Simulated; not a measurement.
System: Ga₂O₃, space group R-3c (No. 167).

The given structure:
```
CELL_PARAMETERS angstrom
-2.52872 -4.37988 0.00000
2.52872 -4.37988 0.00000
0.00000 2.91992 9.08207
ATOMIC_POSITIONS crystal
Ga 0.17793 0.17793 0.45440
Ga 0.67793 0.67793 0.95440
Ga 0.07207 0.07207 0.13680
Ga 0.57207 0.57207 0.63680
Ga 0.32207 0.32207 0.88680
Ga 0.82207 0.82207 0.38680
Ga 0.42793 0.42793 0.20440
Ga 0.92793 0.92793 0.70440
O 0.32183 0.92817 0.79560
O 0.82183 0.42817 0.29560
O 0.62500 0.32183 0.79560
O 0.12500 0.82183 0.29560
O 0.92817 0.62500 0.79560
O 0.42817 0.12500 0.29560
O 0.17817 0.57183 0.54560
O 0.67817 0.07183 0.04560
O 0.87500 0.17817 0.54560
O 0.37500 0.67817 0.04560
O 0.57183 0.87500 0.54560
O 0.07183 0.37500 0.04560
```

Calculation: rigid slide of a crystal across a plane by tilting cell vector c, one fault a cell, unrelaxed, by plane-wave density functional theory with PAW datasets, free energies less that of the undisturbed cell; scalar-relativistic. Level: PBE, no spin polarisation.

- wave cutoff: 420 eV
- k mesh: 6×6×3
- occupations: Gaussian
- smearing width: 0.05 eV
- k shift: (0, 0, 0) (mesh steps)
- start: relaxed
- height of the cut: 0 (fraction of cell vector c)
- slip vector: (1, 0) (multiples of cell vectors a and b)

Describe the result: the fault energy and shear traction against slip. The slip takes the values 0.0, 0.1, 0.2, 0.5, 0.6, 0.7, 0.8, 0.9.

The highest fault energy among the points, a lower bound to the barrier to rigid slip along this vector, is 17700 mJ/m² at slip 0.5; no local minimum, hence no metastable fault, shows among the points. The shear traction goes from 0 GPa at slip 0.0 to −25 GPa at 0.9, not monotonically, with a high of 552 GPa at 0.2 and a low of −496 GPa at 0.5.

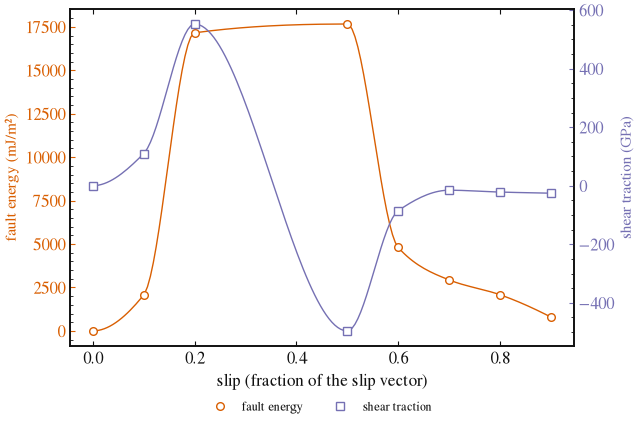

Caveats: atoms far too close at some points of the scan; odd k mesh can miss points on the zone edge.

Time and hardware: 8 of the runs behind this (PBE single point; inputs of 20 atoms) took 14 to 66 s of wall time each (median 46 s), on 2 threads of Intel Xeon Platinum 8375C (Ice Lake). Launch command: `dft run input.yaml --threads 2 --pin off --max-ram 5120MiB --backend cpu --events-out ev --progress --plain --runs-dir out`. The hosts were shared, and the program was a development build.
